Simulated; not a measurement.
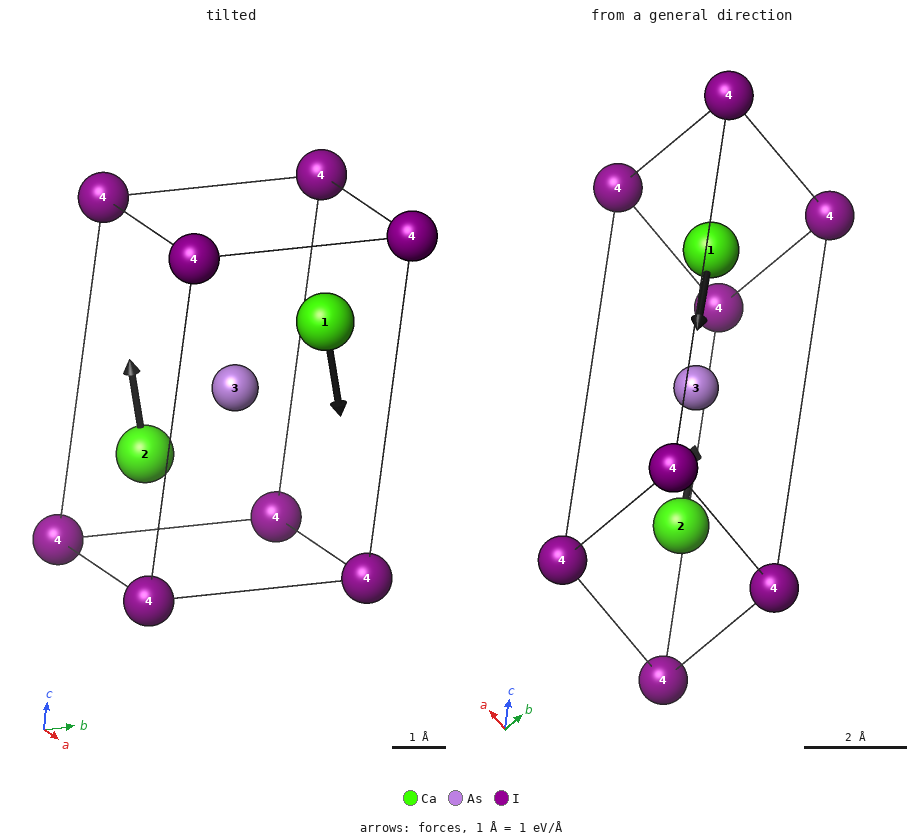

Shown here is a spheres-only view of the crystal, taken slightly off an axis and from a general direction. The parallelepiped is the cell (the run's own, in a reduced setting). The arrows are the computed forces on the atoms.

System: Ca2AsI. The calculation used an electronic-structure code, DFT PBEsol, scalar-relativistic, plane waves, PAW, with plane waves up to 420 eV, k-points about 0.19 Å⁻¹ apart, Gaussian smearing of 0.02 eV, no spin polarisation.

Q: Would an optimiser stop at this geometry?

A: No. The atoms still feel forces of up to about 1.5 eV/Å, far above a usual threshold of 0.01 to 0.03 eV/Å.

Q: Which atom feels the largest force?

A: Ca1 and Ca2, about 1.5 eV/Å.

The initial geometry was a structure as deposited in the Crystallography Open Database. The cell was then strained or its atoms displaced on purpose. A calculation with the program used it as input.

Time and hardware: the PBEsol single point behind this (4 atoms in its input) took 14 s on one thread (processor not recorded). The program was a development build.
